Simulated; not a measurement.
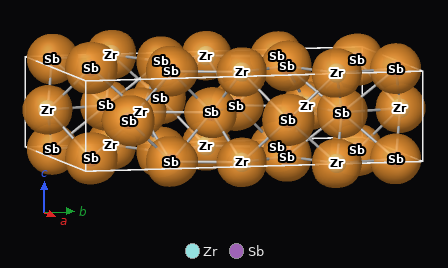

The picture shows: ZrSb2. Isosurface of the valence electron density at 0.4 e/Å³ (orange), seen slightly off an axis. Sticks mark near contacts.

Space group Pnnm; a structure from a database of computed crystals, not necessarily the ambient phase; started from the database_58 prototype, which need not be the ambient phase.

Level of theory: DFT PBE, scalar-relativistic, plane waves, PAW.

Core electrons are frozen (PAW), and the valence fields are smoothed inside the atomic spheres.

```
CELL_PARAMETERS angstrom
10.06797 0.00000 0.00000
0.00000 15.09116 0.00000
0.00000 0.00000 3.93215
ATOMIC_POSITIONS crystal
Zr 0.66840 0.99332 0.50000
Zr 0.33160 0.00668 0.50000
Zr 0.16840 0.50668 0.00000
Zr 0.83160 0.49332 0.00000
Zr 0.97894 0.74898 0.00000
Zr 0.02106 0.25102 0.00000
Zr 0.47894 0.75102 0.50000
Zr 0.52106 0.24898 0.50000
Sb 0.88286 0.94191 0.00000
Sb 0.11714 0.05809 0.00000
Sb 0.38286 0.55809 0.50000
Sb 0.61714 0.44191 0.50000
Sb 0.66072 0.65701 0.00000
Sb 0.33928 0.34299 0.00000
Sb 0.16072 0.84299 0.50000
Sb 0.83928 0.15701 0.50000
Sb 0.76971 0.80175 0.50000
Sb 0.23029 0.19825 0.50000
Sb 0.26971 0.69825 0.00000
Sb 0.73029 0.30175 0.00000
Sb 0.98837 0.60291 0.50000
Sb 0.01163 0.39709 0.50000
Sb 0.48837 0.89709 0.00000
Sb 0.51163 0.10291 0.00000
```

Question: How is the density connected at this value?

Answer: At this value the density breaks into separate islands; it holds about 75 % of the electrons treated as valence (semicore included). It bridges none of the near contacts. It is pinched off along the shortest Sb–Sb (2.94 Å), Zr–Sb (2.96 Å), Zr–Sb (3.01 Å) and Zr–Sb (3.07 Å) contacts. On the grid the lowest density along these lines, outside the cores, is 0.32 e/Å³ (Sb–Sb, 2.94 Å), 0.27 e/Å³ (Zr–Sb, 2.96 Å), 0.25 e/Å³ (Zr–Sb, 3.01 Å) and 0.23 e/Å³ (Zr–Sb, 3.07 Å).

Question: Does the calculation give a band gap?

Answer: It has no gap at the Fermi level at this level of theory.

The PBE cell relaxation behind this (24 atoms in its input) took 15 min on 4 threads of Arm Neoverse V2, with a peak memory of 5.7 GiB. Command: `dft run input.yaml --threads 4 --pin off --max-ram 10240MiB --backend cpu --events-out ev --progress --plain --runs-dir out`. The host was shared, so the time is rough. The program was a development build.
